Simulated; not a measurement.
Take the following structure.

```yaml
crystal:
  lattice:
    - [6.56537, 0.00000, 0.00000]
    - [-3.28269, 5.68578, 0.00000]
    - [0.00000, 0.00000, 23.84339]
  atoms:
    - { symbol: Se, position: [0.66667, 0.33333, 0.33762] }
    - { symbol: Se, position: [0.66667, 0.83333, 0.33762] }
    - { symbol: Se, position: [0.16667, 0.33333, 0.33762] }
    - { symbol: Se, position: [0.16667, 0.83333, 0.33762] }
    - { symbol: Mo, position: [0.49999, 0.50010, 0.40777] }
    - { symbol: Mo, position: [0.50007, 0.00015, 0.40810] }
    - { symbol: Mo, position: [0.00011, 0.50011, 0.40777] }
    - { symbol: Mo, position: [0.99991, 0.99980, 0.40785] }
    - { symbol: Se, position: [0.66728, 0.33455, 0.47807] }
    - { symbol: Se, position: [0.66697, 0.83311, 0.47816] }
    - { symbol: Se, position: [0.16643, 0.33290, 0.47806] }
    - { symbol: Se, position: [0.16612, 0.83309, 0.47816] }
    - { symbol: C, position: [0.31726, 0.63932, 0.61926] }
    - { symbol: I, position: [0.50814, 0.01752, 0.62206] }
    - { symbol: H, position: [0.28812, 0.57465, 0.66238] }
    - { symbol: H, position: [0.15172, 0.58677, 0.59752] }
    - { symbol: H, position: [0.42462, 0.58440, 0.59582] }
```

Say what kind of structure these coordinates give.

Its composition is Mo4H3CSe8I. Cell content 4 Mo, 3 H, 1 C, 8 Se, 1 I; Z = 1. The coordination shell of Se holds three Mo in a trigonal pyramidal arrangement at 2.53 Å. Mo is coordinated by six Se in a trigonal prismatic arrangement at 2.53 Å. C is surrounded by three H and one I in a distorted tetrahedral arrangement (1.09 Å to H, 2.15 Å to I). Each I atom has one C at 2.15 Å around it. H bonds to one C at 1.09 Å. Some metal-metal contacts may not be counted.

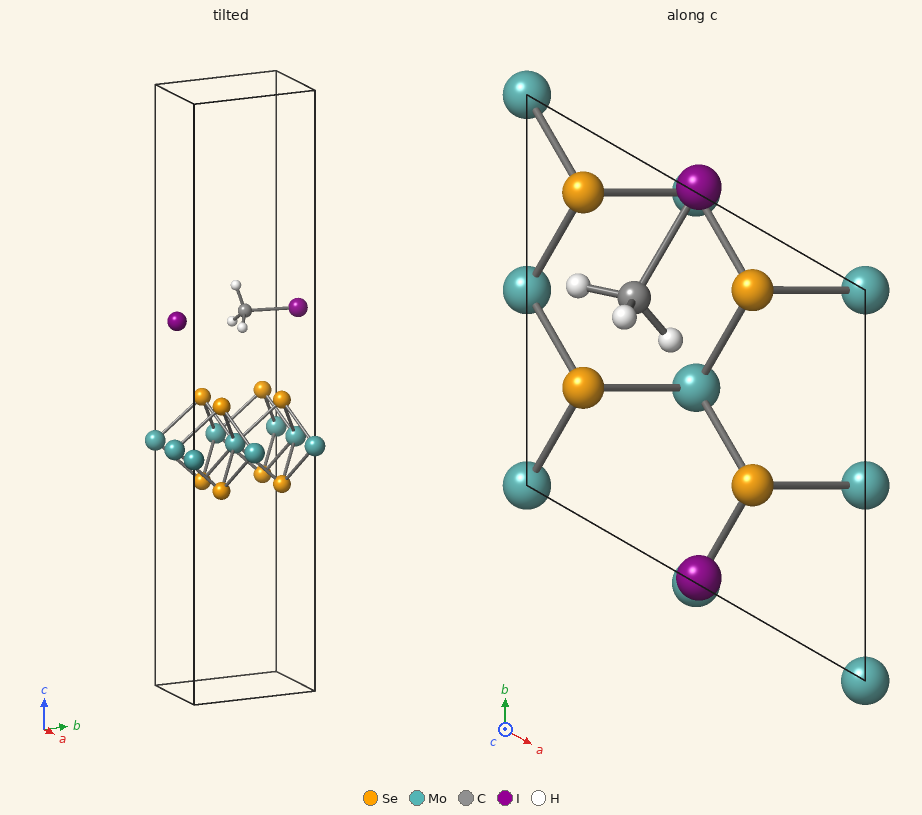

We look at a ball-and-stick model of the crystal slightly off an axis and along the c axis. The wireframe shows the simulation cell. Colours: molybdenum teal, hydrogen white, carbon grey, selenium orange, iodine pink.

The cell started as a structure based on an entry of the Crystallography Open Database, from which, or from its relaxed cell, a slab was cut and an adsorbate added. Earlier steps of the study may have refined or changed the cell and positions. A calculation with the program used it as input.

Timing: the PBE+D3(BJ) single point behind this (17 atoms in its input) took 24 s of wall time on 4 threads of Arm Neoverse V2, with a peak memory of 2.4 GiB. Command: `dft run input.yaml --threads 4 --pin off --max-ram 10240MiB --backend cpu --events-out ev --progress --plain --runs-dir out`. The host was shared with other jobs. The program was a development build.
